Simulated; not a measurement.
**Al2Cu: geometry relaxation (part 1 of 2)**

- system: Al2Cu (slab, 21 atoms in the cell)
- method: DFT PBE, scalar-relativistic, plane waves, PAW, no spin polarisation

The structure derives from an entry of the Crystallography Open Database. The input holds or restrains some coordinates. It belongs to a series of runs on one base structure; here: clean surface, atoms relaxed. Figures and captions count atoms from 1; the log counts them from 0 in places.

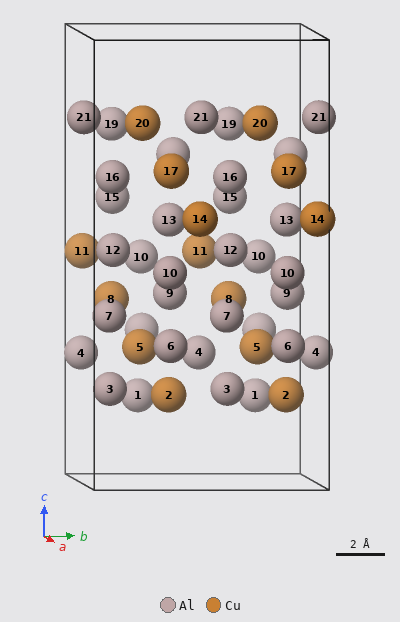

The structure as given in the input (spheres-only view of the 1 × 2 repeat of the cell, with the vacuum cut short, seen slightly off an axis; atoms are numbered from 1 in the order of the input). An atom can appear more than once, as a periodic image.

**Key numbers**

```csv
quantity,value
outcome,converged under the restraints of the input
electrons treated,175
free energy,−53901.3212 eV
"work function, top face",4.55 eV
"work function, bottom face",4.55 eV
Fermi energy,2.037 eV
gap on the k-point mesh,none (metallic)
final volume,710.81 Å³
work function (upper face),4.55 eV
"largest force (length of the vector) at the end, held atoms and coordinates included",0.392 eV/Å
hardware,"2 threads of Intel Xeon (Granite Rapids), 32 GiB of memory available, shared host"
wall time,5.1 min (CPU time 10 min)
peak memory,2 GiB
```

**Input**
```yaml
crystal:
  lattice:
    - [4.93462529, 0.0, 0.0]
    - [1.20501191, 4.7852349, 0.0]
    - [0.0, 0.0, 30.1020539942]
  atoms:
    - { symbol: Al, position: [0.24167257, 0.55787257, 0.29898292] }
    - { symbol: Cu, position: [0.70559859, 0.70559859, 0.31058759] }
    - { symbol: Al, position: [0.8533246, 0.1695246, 0.32219225] }
    - { symbol: Al, position: [0.36160497, 0.04540497, 0.36212039] }
    - { symbol: Cu, position: [0.50933098, 0.50933098, 0.37372506] }
    - { symbol: Al, position: [0.97325699, 0.65705699, 0.38532973] }
    - { symbol: Al, position: [0.84913736, 0.16533736, 0.42525786] }
    - { symbol: Cu, position: [0.31306337, 0.31306337, 0.43686253] }
    - { symbol: Al, position: [0.46078938, 0.77698938, 0.4484672] }
    - { symbol: Al, position: [0.96906975, 0.65286975, 0.48839533] }
    - { symbol: Cu, position: [0.11679576, 0.11679576, 0.5] }
    - { symbol: Al, position: [0.58072177, 0.26452177, 0.51160467] }
    - { symbol: Al, position: [0.45660214, 0.77280214, 0.5515328] }
    - { symbol: Cu, position: [0.92052815, 0.92052815, 0.56313747] }
    - { symbol: Al, position: [0.06825417, 0.38445417, 0.57474214] }
    - { symbol: Al, position: [0.57653453, 0.26033453, 0.61467027] }
    - { symbol: Cu, position: [0.72426054, 0.72426054, 0.62627494] }
    - { symbol: Al, position: [0.18818656, 0.87198656, 0.63787961] }
    - { symbol: Al, position: [0.06406692, 0.38026692, 0.67780775] }
    - { symbol: Cu, position: [0.52799294, 0.52799294, 0.68941241] }
    - { symbol: Al, position: [0.67571895, 0.99191895, 0.70101708] }
basis:
  ecutwfc: 420.0
  fft_grid_basis: typed
kpoints:
  mp_grid: { grid: [6, 6, 1] }
hamiltonian:
  xc: pbe
  pseudopotentials: { kind: paw }
scf:
  occupations: { method: gaussian, width: 0.1 }
output:
  forces: true
  eigenvalues: true
efield:
  axis: 3
  dipole_correction: true
  ramp_width: 0.04
relax:
  adjacent_minimum: "off"
  f_tol: 0.04
  max_steps: 40
  constraints: [{ sites: [0, 1, 2, 3, 4, 5, 6, 7, 8, 9] }]
```

Command:
```bash
dft run input.yaml --threads 2 --pin off --max-ram 4423MiB --backend cpu --events-out ev --progress --plain --runs-dir out
```

**What the program printed**
```
Engine: dft, x86_64-unknown-linux-gnu
Pseudopotentials: kind: paw
Pseudopotential: Al, paw, valence charge 3, recommended cutoff 420 eV (normal), Al.paw
Pseudopotential: Cu, paw, valence charge 19, recommended cutoff 420 eV (normal), Cu.paw
Functional definition: PBE
  parameter kappa = 0.804
  parameter beta = 0.06672455060314922
  exchange = pbe_x(kappa = kappa, mu = beta*pi^2/3)
  correlation = pbe_c(beta = beta)
Crystal: 21 atoms, lattice volume = 710.810 Å³
Basis set: ecut = 420 eV, 13831 PW (Γ), exchange–correlation on 72×72×432 points (8 copies of the dense FFT grid, shifted against one another)
Bands: 109, of which v1, the nominal top of the filled ones, is band 88 counted from 1 (87 counted from 0)
Symmetry: 1 space group operations
k-points: 20 of 36 (time reversal used)
Non-local potential: Al, projectors of the file, l = 0: 2, l = 1: 2, l = 2: 1
Non-local potential: Cu, projectors of the file, l = 0: 3, l = 1: 2, l = 2: 3, l = 3: 1
PAW form: soft (Blöchl's): semilocal exchange-correlation on the pseudo side does not see the compensation charge
PAW one-centre angular grid: Al, 110 points (default); XC on 64 Gauss nodes
PAW one-centre angular grid: Cu, 590 points (default); XC on 64 Gauss nodes
Initial density: superposition of atomic densities (neutral atoms: chi_scale 0, normalization atom), corrected by the library's trained network
Initial wavefunctions: pseudopotential atomic-orbital guess
Functional: x = pbe(κ = 0.804, μ = 0.2195149727645171), c = pbe(β = 0.06672455060314922)
SCF iter   1: F=—  HF=-53901.241579 eV  |F-HF|=—  |Δ(HF+E_count)|=         —  Δρ=2.97e-3  dr2=3.21e-1  ethr=1.77e-3  p=0.000 e·Å  D=1.25e-10 V/Å  ΔV_dip=-0.00 eV  dr2_dipole=5.44e-7  V_vac-E_F(+/−)=4.46/4.46 eV  ⟨swp⟩=8.2  Hψ=9940  notcnv=0  defer=40
efield: sawtooth ramp at fractional position 0.9800 (placed from the atoms, in the widest stretch of the axis that holds none; the zero of the levels goes with the place), width 0.0400; the density the first Hamiltonian is built on has a dipole p = 0.000 e·Å; the dipole correction subtracts the counter field D = 1.25e-10 V/Å, which shifts the + side's vacuum level by -0.00 eV against the − side's; the planar-averaged density in the ramp window peaks in size at 3.4e-6 e/Å³
preconditioner: auto → LDOS  [metal: Δε(μ)=0.016 eV  Ē_g=6.619 eV  σ=0.100 eV  W_gap=0.09  n_scr=124 (ndim 8)  ℏωp=15.2 eV  f_vac=0.493  D(μ)=11.12/eV (n_scr^D=70)  β→1.0]
SCF iter   2: F=—  HF=-53901.256302 eV  |F-HF|=—  |Δ(HF+E_count)|=   1.47e-2  Δρ=3.82e-3  dr2=7.83e-2  ethr=1.84e-4  p=-0.000 e·Å  D=-1.57e-6 V/Å  ΔV_dip=0.00 eV  dr2_dipole=7.89e-8  V_vac-E_F(+/−)=4.55/4.55 eV  ⟨swp⟩=2.2  Hψ=3484  notcnv=0  defer=137
SCF iter   3: F=—  HF=-53901.245781 eV  |F-HF|=—  |Δ(HF+E_count)|=   1.05e-2  Δρ=1.24e-3  dr2=2.47e-2  ethr=4.47e-5  p=-0.000 e·Å  D=-3.58e-7 V/Å  ΔV_dip=0.00 eV  dr2_dipole=2.51e-7  V_vac-E_F(+/−)=4.56/4.56 eV  ⟨swp⟩=2.0  Hψ=2821  notcnv=0  defer=137
SCF iter   4: F=—  HF=-53901.244885 eV  |F-HF|=—  |Δ(HF+E_count)|=   8.96e-4  Δρ=5.88e-4  dr2=5.85e-3  ethr=1.41e-5  p=0.000 e·Å  D=2.16e-6 V/Å  ΔV_dip=-0.00 eV  dr2_dipole=3.01e-9  V_vac-E_F(+/−)=4.56/4.56 eV  ⟨swp⟩=2.0  Hψ=2749  notcnv=0  defer=137
SCF iter   5: F=—  HF=-53901.244744 eV  |F-HF|=—  |Δ(HF+E_count)|=   1.41e-4  Δρ=4.20e-4  dr2=9.21e-4  ethr=3.34e-6  p=-0.000 e·Å  D=-5.26e-7 V/Å  ΔV_dip=0.00 eV  dr2_dipole=7.69e-9  V_vac-E_F(+/−)=4.56/4.56 eV  ⟨swp⟩=2.0  Hψ=2950  notcnv=0  defer=137
SCF iter   6: F=—  HF=-53901.244655 eV  |F-HF|=—  |Δ(HF+E_count)|=   8.91e-5  Δρ=7.20e-5  dr2=8.17e-5  ethr=5.26e-7  p=0.000 e·Å  D=1.46e-7 V/Å  ΔV_dip=-0.00 eV  dr2_dipole=2.28e-9  V_vac-E_F(+/−)=4.56/4.56 eV  ⟨swp⟩=2.5  Hψ=3114  notcnv=0  defer=137
SCF iter   7: F=-53901.244655 eV  HF=-53901.244677 eV  |F-HF|=2.26e-5  |Δ(HF+E_count)|=   2.26e-5  Δρ=5.25e-5  dr2=2.77e-5  ethr=2.29e-8  p=-0.000 e·Å  D=-1.30e-7 V/Å  ΔV_dip=0.00 eV  dr2_dipole=9.39e-11  V_vac-E_F(+/−)=4.56/4.56 eV  ⟨swp⟩=20.0  Hψ=11352  notcnv=0
SCF 1 converged in 7 iterations: F = -53901.244655 eV  dr2 = 2.77e-5
  greatest PAW one-centre occupation: 1.000 electrons in one spin orbital (limit 2), on the Cu atom at site 1 (counted from 0), in its partial waves of l = 0
relax step   1: F+E_penalty+E_count = -53901.24465456 eV  Δ(F+E_penalty+E_count) = +0.000e0 eV  max|allowed force component| = 3.270e-1 eV/Å  Δτ_max = 0.0000 Å  (7 SCF iters, dr2 threshold 4.00e-5 eV, accepted)
Initial density: handed on by an earlier stage of this run
Initial wavefunctions: those handed on with the density
iter 1 solved again at ethr=4.76e-6 eV; its pass at ethr=3.10e-3 eV (dr2=8.33e-3 eV) is discarded
SCF iter   1: F=—  HF=-53901.279650 eV  |F-HF|=—  |Δ(HF+E_count)|=         —  Δρ=1.23e-3  dr2=1.13e-2  ethr=4.76e-6  p=-0.000 e·Å  D=-3.07e-7 V/Å  ΔV_dip=0.00 eV  dr2_dipole=1.72e-3  V_vac-E_F(+/−)=4.57/4.57 eV  ⟨swp⟩=3.0  Hψ=6663  notcnv=0  defer=275
efield: sawtooth ramp at fractional position 0.9800 (handed on by an earlier solve), width 0.0400; the density the first Hamiltonian is built on has a dipole p = -0.000 e·Å; the dipole correction subtracts the counter field D = -3.07e-7 V/Å, which shifts the + side's vacuum level by +0.00 eV against the − side's; the planar-averaged density in the ramp window peaks in size at 1.7e-6 e/Å³
preconditioner: auto → LDOS  [metal: Δε(μ)=0.010 eV  Ē_g=6.602 eV  σ=0.100 eV  W_gap=0.05  n_scr=124 (ndim 8)  ℏωp=15.2 eV  f_vac=0.494  D(μ)=11.27/eV (n_scr^D=70)  β→1.0]
SCF iter   2: F=—  HF=-53901.278749 eV  |F-HF|=—  |Δ(HF+E_count)|=   9.00e-4  Δρ=1.49e-3  dr2=1.09e-2  ethr=4.76e-6  p=-0.001 e·Å  D=-2.17e-4 V/Å  ΔV_dip=0.01 eV  dr2_dipole=2.46e-4  V_vac-E_F(+/−)=4.57/4.56 eV  ⟨swp⟩=2.0  Hψ=3566  notcnv=0  defer=275
SCF iter   3: F=—  HF=-53901.277818 eV  |F-HF|=—  |Δ(HF+E_count)|=   9.31e-4  Δρ=1.16e-3  dr2=5.62e-3  ethr=4.76e-6  p=-0.001 e·Å  D=-1.94e-4 V/Å  ΔV_dip=0.01 eV  dr2_dipole=1.21e-5  V_vac-E_F(+/−)=4.57/4.56 eV  ⟨swp⟩=2.0  Hψ=3583  notcnv=0  defer=275
SCF iter   4: F=—  HF=-53901.277120 eV  |F-HF|=—  |Δ(HF+E_count)|=   6.98e-4  Δρ=3.40e-4  dr2=5.73e-4  ethr=3.21e-6  p=-0.001 e·Å  D=-2.63e-4 V/Å  ΔV_dip=0.01 eV  dr2_dipole=2.55e-5  V_vac-E_F(+/−)=4.57/4.56 eV  ⟨swp⟩=2.0  Hψ=2555  notcnv=0  defer=275
SCF iter   5: F=—  HF=-53901.277044 eV  |F-HF|=—  |Δ(HF+E_count)|=   7.60e-5  Δρ=1.18e-4  dr2=8.03e-5  ethr=3.27e-7  p=-0.001 e·Å  D=-2.80e-4 V/Å  ΔV_dip=0.01 eV  dr2_dipole=8.02e-6  V_vac-E_F(+/−)=4.57/4.56 eV  ⟨swp⟩=2.0  Hψ=3238  notcnv=0  defer=275
SCF iter   6: F=—  HF=-53901.277037 eV  |F-HF|=—  |Δ(HF+E_count)|=   7.60e-6  Δρ=5.73e-5  dr2=2.33e-5  ethr=4.59e-8  p=-0.001 e·Å  D=-2.83e-4 V/Å  ΔV_dip=0.01 eV  dr2_dipole=2.85e-6  V_vac-E_F(+/−)=4.57/4.56 eV  ⟨swp⟩=2.4  Hψ=3619  notcnv=0  defer=275
SCF iter   7: F=-53901.277033 eV  HF=-53901.277036 eV  |F-HF|=2.69e-6  |Δ(HF+E_count)|=   7.42e-7  Δρ=1.44e-5  dr2=2.83e-6  ethr=3.82e-9  p=-0.001 e·Å  D=-2.86e-4 V/Å  ΔV_dip=0.01 eV  dr2_dipole=6.25e-7  V_vac-E_F(+/−)=4.57/4.56 eV  ⟨swp⟩=15.3  Hψ=11772  notcnv=0
SCF 2 converged in 7 iterations: F = -53901.277033 eV  dr2 = 2.83e-6
[... from here on the iterations of each SCF are left out, up to the last one ...]
relax step   2: F+E_penalty+E_count = -53901.27703325 eV  Δ(F+E_penalty+E_count) = -3.238e-2 eV  max|allowed force component| = 1.979e-1 eV/Å  Δτ_max = 0.0900 Å  (7 SCF iters, dr2 threshold 6.68e-6 eV, accepted)
efield: sawtooth ramp at fractional position 0.9800 (handed on by an earlier solve), width 0.0400; the density the first Hamiltonian is built on has a dipole p = -0.001 e·Å; the dipole correction subtracts the counter field D = -2.86e-4 V/Å, which shifts the + side's vacuum level by +0.01 eV against the − side's; the planar-averaged density in the ramp window peaks in size at 1.8e-6 e/Å³
preconditioner: auto → LDOS  [metal: Δε(μ)=0.009 eV  Ē_g=6.612 eV  σ=0.100 eV  W_gap=0.05  n_scr=124 (ndim 8)  ℏωp=15.2 eV  f_vac=0.495  D(μ)=11.35/eV (n_scr^D=70)  β→1.0]
SCF 3 converged in 9 iterations: F = -53901.301156 eV  dr2 = 4.34e-7
relax step   3: F+E_penalty+E_count = -53901.30115590 eV  Δ(F+E_penalty+E_count) = -2.412e-2 eV  max|allowed force component| = 9.226e-2 eV/Å  Δτ_max = 0.1780 Å  (9 SCF iters, dr2 threshold 2.45e-6 eV, accepted)
efield: sawtooth ramp at fractional position 0.9800 (handed on by an earlier solve), width 0.0400; the density the first Hamiltonian is built on has a dipole p = -0.001 e·Å; the dipole correction subtracts the counter field D = -2.13e-4 V/Å, which shifts the + side's vacuum level by +0.01 eV against the − side's; the planar-averaged density in the ramp window peaks in size at 1.9e-6 e/Å³
preconditioner: auto → LDOS  [metal: Δε(μ)=0.006 eV  Ē_g=6.624 eV  σ=0.100 eV  W_gap=0.04  n_scr=124 (ndim 8)  ℏωp=15.2 eV  f_vac=0.495  D(μ)=11.13/eV (n_scr^D=70)  β→1.0]
SCF 4 converged in 8 iterations: F = -53901.316398 eV  dr2 = 1.33e-6
relax step   4: F+E_penalty+E_count = -53901.31639802 eV  Δ(F+E_penalty+E_count) = -1.524e-2 eV  max|allowed force component| = 6.448e-2 eV/Å  Δτ_max = 0.2000 Å  (8 SCF iters, dr2 threshold 1.85e-6 eV, accepted)
efield: sawtooth ramp at fractional position 0.9800 (handed on by an earlier solve), width 0.0400; the density the first Hamiltonian is built on has a dipole p = -0.001 e·Å; the dipole correction subtracts the counter field D = -3.47e-4 V/Å, which shifts the + side's vacuum level by +0.01 eV against the − side's; the planar-averaged density in the ramp window peaks in size at 1.9e-6 e/Å³
preconditioner: auto → LDOS  [metal: Δε(μ)=0.019 eV  Ē_g=6.628 eV  σ=0.100 eV  W_gap=0.11  n_scr=124 (ndim 8)  ℏωp=15.2 eV  f_vac=0.495  D(μ)=11.00/eV (n_scr^D=62)  β→1.0]
SCF 5 converged in 10 iterations: F = -53901.317719 eV  dr2 = 1.80e-8
relax step   5: F+E_penalty+E_count = -53901.31771921 eV  Δ(F+E_penalty+E_count) = -1.321e-3 eV  max|allowed force component| = 8.313e-2 eV/Å  Δτ_max = 0.1731 Å  (10 SCF iters, accepted)
efield: sawtooth ramp at fractional position 0.9800 (handed on by an earlier solve), width 0.0400; the density the first Hamiltonian is built on has a dipole p = -0.001 e·Å; the dipole correction subtracts the counter field D = -2.39e-4 V/Å, which shifts the + side's vacuum level by +0.01 eV against the − side's; the planar-averaged density in the ramp window peaks in size at 1.9e-6 e/Å³
preconditioner: auto → LDOS  [metal: Δε(μ)=0.009 eV  Ē_g=6.631 eV  σ=0.100 eV  W_gap=0.05  n_scr=124 (ndim 8)  ℏωp=15.2 eV  f_vac=0.495  D(μ)=11.22/eV (n_scr^D=70)  β→1.0]
SCF 6 converged in 7 iterations: F = -53901.321221 eV  dr2 = 1.08e-6
relax step   6: F+E_penalty+E_count = -53901.32122115 eV  Δ(F+E_penalty+E_count) = -3.502e-3 eV  max|allowed force component| = 1.180e-2 eV/Å  Δτ_max = 0.0598 Å  (7 SCF iters, dr2 threshold 3.38e-6 eV, accepted)
iter 1 solved again at ethr=6.88e-10 eV; its pass at ethr=3.10e-3 eV (dr2=1.20e-6 eV) is discarded
SCF iter   1: F=—  HF=-53901.321235 eV  |F-HF|=—  |Δ(HF+E_count)|=         —  Δρ=9.15e-6  dr2=1.21e-6  ethr=6.88e-10  p=-0.000 e·Å  D=-1.23e-4 V/Å  ΔV_dip=0.00 eV  dr2_dipole=3.37e-7  V_vac-E_F(+/−)=4.55/4.54 eV  ⟨swp⟩=1.0  Hψ=5200  notcnv=0
efield: sawtooth ramp at fractional position 0.9800 (handed on by an earlier solve), width 0.0400; the density the first Hamiltonian is built on has a dipole p = -0.000 e·Å; the dipole correction subtracts the counter field D = -1.23e-4 V/Å, which shifts the + side's vacuum level by +0.00 eV against the − side's; the planar-averaged density in the ramp window peaks in size at 1.9e-6 e/Å³
preconditioner: auto → LDOS  [metal: Δε(μ)=0.012 eV  Ē_g=6.629 eV  σ=0.100 eV  W_gap=0.07  n_scr=124 (ndim 8)  ℏωp=15.2 eV  f_vac=0.495  D(μ)=11.20/eV (n_scr^D=70)  β→1.0]
SCF iter   2: F=—  HF=-53901.321222 eV  |F-HF|=—  |Δ(HF+E_count)|=   1.23e-5  Δρ=1.98e-5  dr2=1.75e-6  ethr=6.88e-10  p=-0.000 e·Å  D=-1.23e-4 V/Å  ΔV_dip=0.00 eV  dr2_dipole=7.04e-9  V_vac-E_F(+/−)=4.55/4.54 eV  ⟨swp⟩=2.0  Hψ=3567  notcnv=0
SCF iter   3: F=—  HF=-53901.321222 eV  |F-HF|=—  |Δ(HF+E_count)|=   1.24e-7  Δρ=1.21e-5  dr2=7.59e-7  ethr=6.88e-10  p=-0.000 e·Å  D=-1.22e-4 V/Å  ΔV_dip=0.00 eV  dr2_dipole=6.50e-8  V_vac-E_F(+/−)=4.55/4.54 eV  ⟨swp⟩=2.0  Hψ=3602  notcnv=0
SCF iter   4: F=—  HF=-53901.321222 eV  |F-HF|=—  |Δ(HF+E_count)|=   4.33e-8  Δρ=4.45e-6  dr2=1.27e-7  ethr=4.34e-10  p=-0.000 e·Å  D=-1.22e-4 V/Å  ΔV_dip=0.00 eV  dr2_dipole=1.67e-8  V_vac-E_F(+/−)=4.55/4.54 eV  ⟨swp⟩=2.0  Hψ=2560  notcnv=0
SCF iter   5: F=-53901.321222 eV  HF=-53901.321222 eV  |F-HF|=2.75e-8  |Δ(HF+E_count)|=   1.61e-9  Δρ=1.97e-6  dr2=2.66e-8  ethr=5.71e-11  p=-0.000 e·Å  D=-1.21e-4 V/Å  ΔV_dip=0.00 eV  dr2_dipole=5.12e-9  V_vac-E_F(+/−)=4.55/4.54 eV  ⟨swp⟩=7.3  Hψ=7725  notcnv=0
SCF 7 converged in 5 iterations: F = -53901.321222 eV  dr2 = 2.66e-8
relax step   7: F+E_penalty+E_count = -53901.32122229 eV  Δ(F+E_penalty+E_count) = -1.135e-6 eV  max|allowed force component| = 1.201e-2 eV/Å  Δτ_max = 0.0000 Å  (5 SCF iters, accepted)
```

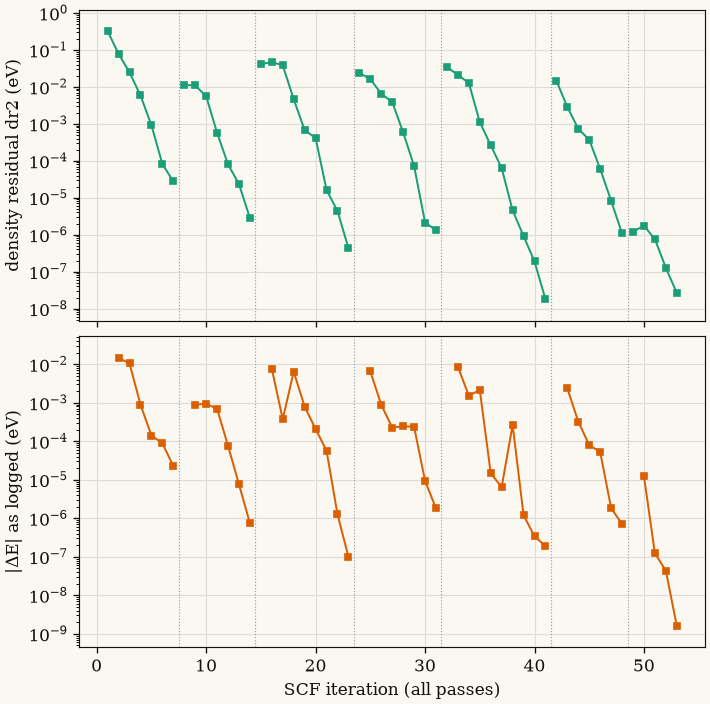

Convergence of the self-consistent field: density residual dr2 and size of the energy change against the SCF iteration. The dotted lines part the SCF passes of the relaxation: geometry steps, rejected trials and re-solves on a re-selected basis. The 7 passes take 5 to 10 iterations each, 53 in all.

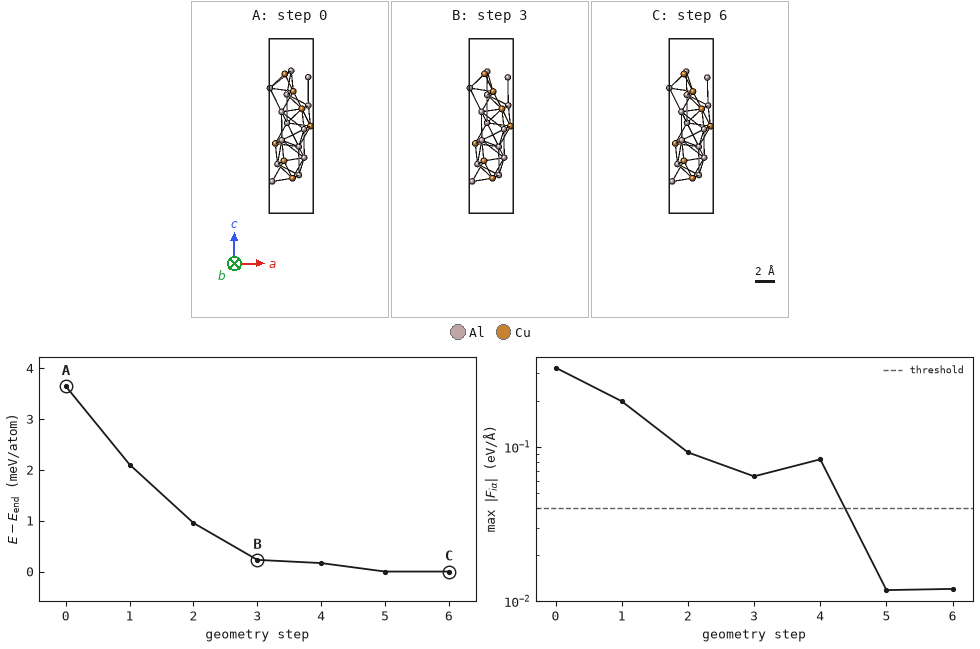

Frames of the restrained relaxation (ball-and-stick view of the cell of the calculation, with the vacuum cut short (origin shifted), along the b axis) above the curves, on which the letters mark them (the first geometry is step 0 here and step 1 in the log).

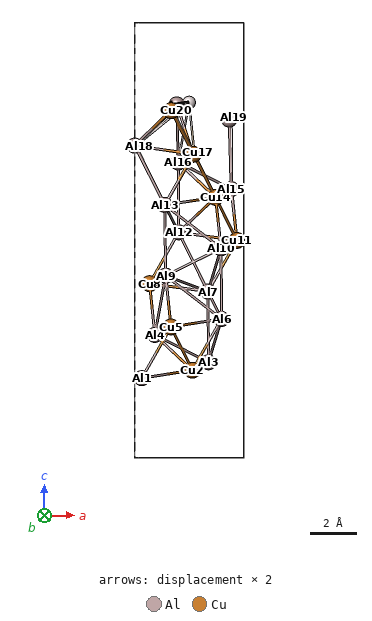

Start (faint) and end (solid) with the displacements as black arrows, magnified 2 times (ball-and-stick view of the cell of the calculation, with the vacuum cut short (origin shifted), along the b axis). Over 6 geometry steps the energy falls by 3.6 meV per atom. Largest force component left free by the constraints: 0.33 eV/Å at the start, 0.012 eV/Å at the end. The largest move is that of Al21, 0.56 Å. By element the largest moves are Al 0.56 Å, Cu 0.14 Å. The cell stays as it was. Distances before and after: Al18–Al21 3.232 → 2.840 Å, Al19–Al21 3.232 → 2.854 Å, Cu20–Al21 2.590 → 2.468 Å, Cu17–Cu20 2.439 → 2.512 Å. Among the angles that change: Cu20–Al21–Cu20 144.6° → 163.1°, Al19–Al21–Cu20 94.1° → 108.6°, Al18–Al21–Cu20 94.1° → 105.9°. (Atoms are counted from 1 in the order of the input.)
